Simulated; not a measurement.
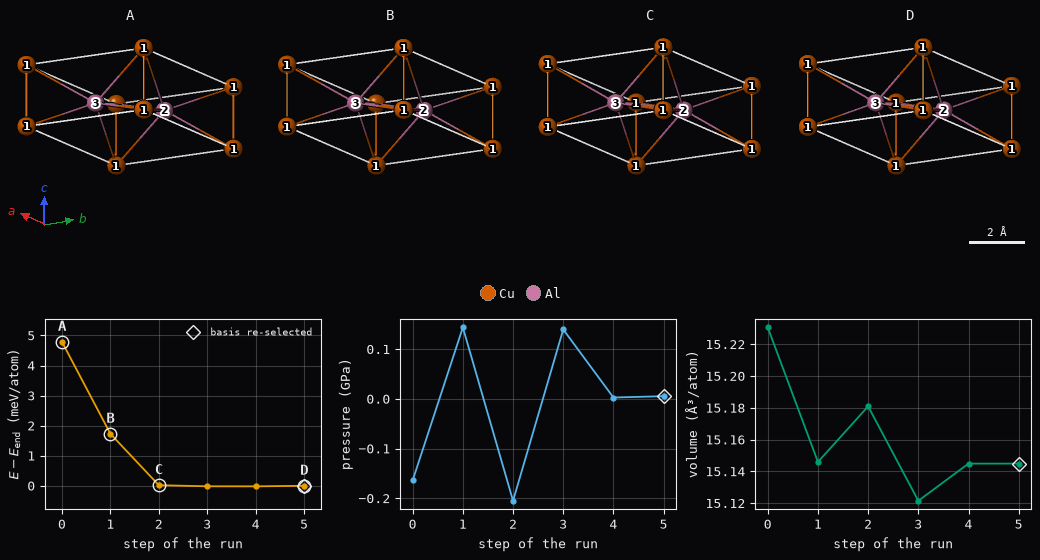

Frames of a relaxation of crystalline Al₂Cu (a generated structure, set up in P6/mmm), marked on the history of the run. A ball-and-stick model of the cell of the calculation, seen from a free direction.

Case: Ag → Cu, B → Al on all its sites, cell and atoms relaxed.

Method: DFT PBEsol, scalar-relativistic, plane waves, PAW. Settings: plane-wave cutoff 420 eV; k-point mesh 12 × 12 × 16; occupations gaussian; smearing width 0.1 eV; no spin polarisation; cell and atoms relaxed; force threshold 0.01 eV/Å; at most 60 steps.

Question: What happens along the run?

Answer: The atoms keep their places relative to the cell (all moves are under 0.005 Å). The drawn cell changes as follows: a = b 4.528 → 4.463 Å (−1.5 %), c 2.573 → 2.634 Å (+2.4 %); the volume changes by −0.6 %. Among the contacts that change: Cu1–Cu1 2.573 → 2.634 Å, Al2–Al2 2.573 → 2.634 Å, Al2–Al3 2.615 → 2.577 Å, Cu1–Al2 2.914 → 2.894 Å. The space group stays P6/mmm (No. 191). The energy falls by 4.8 meV per atom in 4 accepted moves (5 points after the start). All forces vanish by symmetry, so only the cell relaxes. Pressure: −0.16 GPa at the start and 0.01 GPa at the end. The SCF was repeated once at an unchanged geometry on a basis and grid sized afresh for the cell, which shifted the energy by less than 0.05 meV per atom at most. Cost: 57 s on 1 thread of Arm Neoverse V1 (shared host), peak memory 0.35 GiB. Energy changes below include the shifts from bases selected anew. From step 0 to 1: volume −0.6 %, energy −3.1 meV per atom. From step 1 to 2: volume +0.2 %, energy −1.7 meV per atom. From step 2 to 5: volume −0.2 %, energy 0.0 meV per atom.
